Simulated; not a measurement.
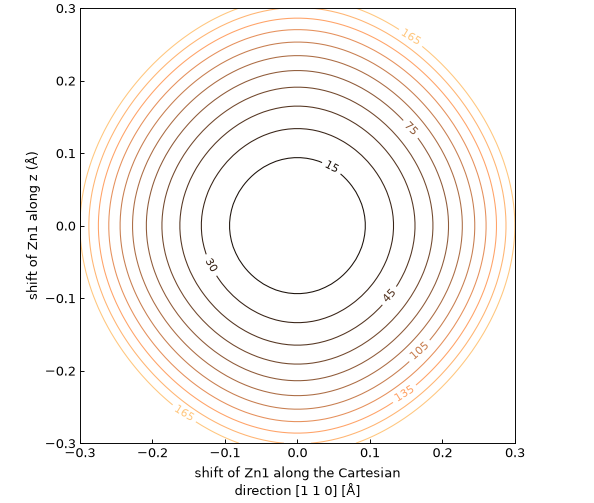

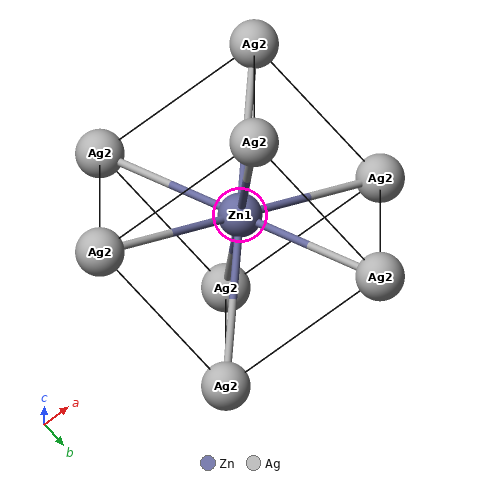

Energy landscape of ZnAg (Pm-3m, No. 221; 2 atoms in the cell). 
- Atom Zn1 is moved over a plane while all other atoms and the cell stay fixed (its periodic images move with it) (x, y and z along the cube axes).
- First axis: shift of Zn1 along the Cartesian direction [1 1 0]. Second axis: shift of Zn1 along z.
- The grid has 5 × 5 points; 9 points were computed and 16 follow by symmetry.
- Points are written as (first, second).
- Energies are in meV per cell, from the lowest grid point.
- The reference cell is the one listed in the database, not relaxed at this level.
- Computed with DFT r2SCAN, scalar-relativistic, plane waves, PAW. Settings: cutoff 500 eV, k-mesh 16×16×16, gaussian smearing 0.15 eV, no spin polarisation.

In the figure: contour lines labelled in meV (none above 165). Between grid points the surface is interpolated. The second picture is the structure at the lowest point

### What does the map say about the system?

The lowest grid point is at (0.00 Å, 0.00 Å). No other kind of well shows on this grid. The highest grid point, (−0.30 Å, −0.30 Å), lies 385 meV above the lowest. Near the minimum the well is nearly round, with a curvature of about 3.3 eV/Å².
